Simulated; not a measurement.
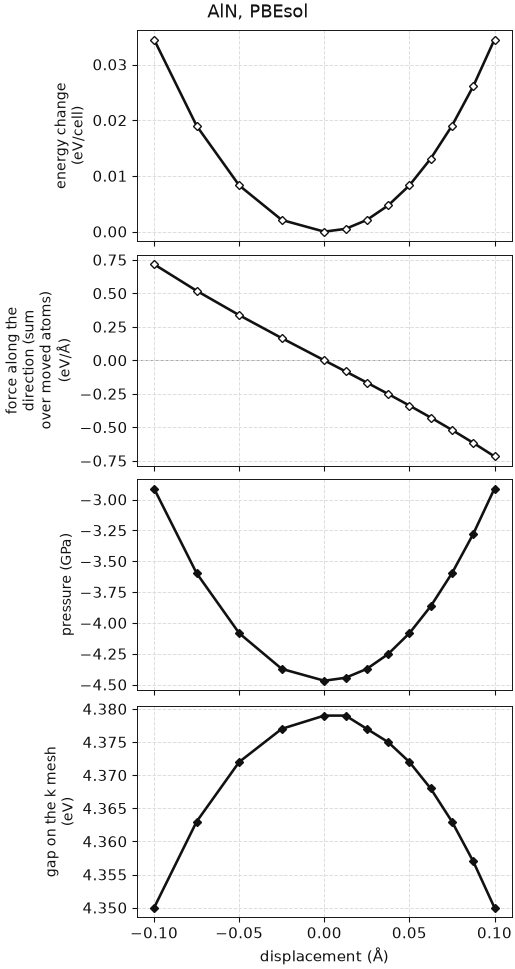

The plot gives the computed energy change, force along the direction (sum over moved atoms), pressure and gap on the k mesh against displacement for AlN, space group Fm-3m (No. 225).

The given structure:
```yaml
crystal:
  lattice:
    - [0.00000, 2.03452, 2.03452]
    - [2.03452, 0.00000, 2.03452]
    - [2.03452, 2.03452, 0.00000]
  atoms:
    - { symbol: Al, position: [0.50000, 0.50000, 0.50000] }
    - { symbol: N, position: [0.00000, 0.00000, 0.00000] }
```

How it was computed, with an electronic-structure code: all atoms of one element of a crystal moved along a line, all else fixed, by plane-wave density functional theory with PAW datasets, free energies less that of the undisturbed cell, pressure positive in compression; scalar-relativistic. Level: PBEsol, no spin polarisation.

- wave cutoff: 420 eV
- k mesh: 10×10×10
- occupations: Gaussian
- smearing width: 0.05 eV
- k shift: (0, 0, 0) (mesh steps)
- start: as given
- moved element: Al
- direction: (0, 0, −1) (Cartesian unit vector)

The points at displacement −0.075, −0.025, 0.05 and 0.1 follow from computed ones by symmetry.

> At which displacement is the energy change least?

The lowest computed point is at displacement 0.0000 Å (0.0000 eV/cell).

> Read off the course of the force along the direction (sum over moved atoms).

It falls from 0.72 eV/Å at displacement −0.1000 Å to −0.72 eV/Å at 0.1000 Å, and changes sign near 0.000 Å.

> Read off the course of the pressure.

It goes from −2.911 GPa at displacement −0.1000 Å to −2.911 GPa at 0.1000 Å, not monotonically, with a low of −4.468 GPa at 0.0000 Å.

> How does the gap on the k mesh respond?

It stays open and runs from 4.350 eV at displacement −0.1000 Å to 4.350 eV at 0.1000 Å, with its largest value, 4.379 eV, at 0.0000 Å.

Limits of the calculation: reference crystal is not relaxed.

Cost: 9 of the runs behind this (PBEsol single point; inputs of 2 atoms) took 0.99 to 2.1 s of wall time each (median 1.6 s), on one thread of Intel Xeon Platinum 8259CL (Skylake/Cascade Lake). Launch command: `dft run input.yaml --threads 1 --pin off --max-ram 2560MiB --backend cpu --events-out ev --progress --plain --runs-dir out`. The hosts were shared, and the program was a development build.
